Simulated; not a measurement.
SiC (space group P6_3mc, No. 186). Coordinates: a calculation's input that goes back to an entry of the Crystallography Open Database (an earlier step may have relaxed or displaced it).

```yaml
crystal:
  lattice:
    - [3.07600, 0.00000, 0.00000]
    - [-1.53800, 2.66389, 0.00000]
    - [0.00000, 0.00000, 5.04800]
  atoms:
    - { symbol: Si, position: [0.33333, 0.66667, 0.50000] }
    - { symbol: Si, position: [0.66667, 0.33333, 0.00000] }
    - { symbol: C, position: [0.33333, 0.66667, 0.88500] }
    - { symbol: C, position: [0.66667, 0.33333, 0.38500] }
```

Describe the stacking along c, naming the columns A, B, C as they first turn up.

Si(A) – C(A) – Si(B) – C(B) (four layers in 5.05 Å).

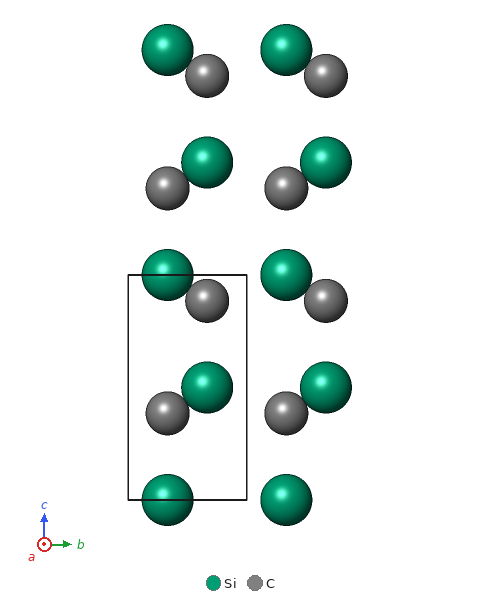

The picture looks along a close-packed row of the hexagonal mesh; c points upwards. Every atom sits on one of the three columns of the mesh; call them A, B, C in the order in which they first turn up. The sequence starts with the first layer at or above the cell's origin.

Timing: the PBE single point behind this (16 atoms in its input) needed 1.8 s of wall time on 4 threads (processor not recorded). Command: `dft run input.yaml --threads 4 --pin off --max-ram 5120MiB --backend cpu --events-out ev --progress --plain --runs-dir out`. The program was a development build.
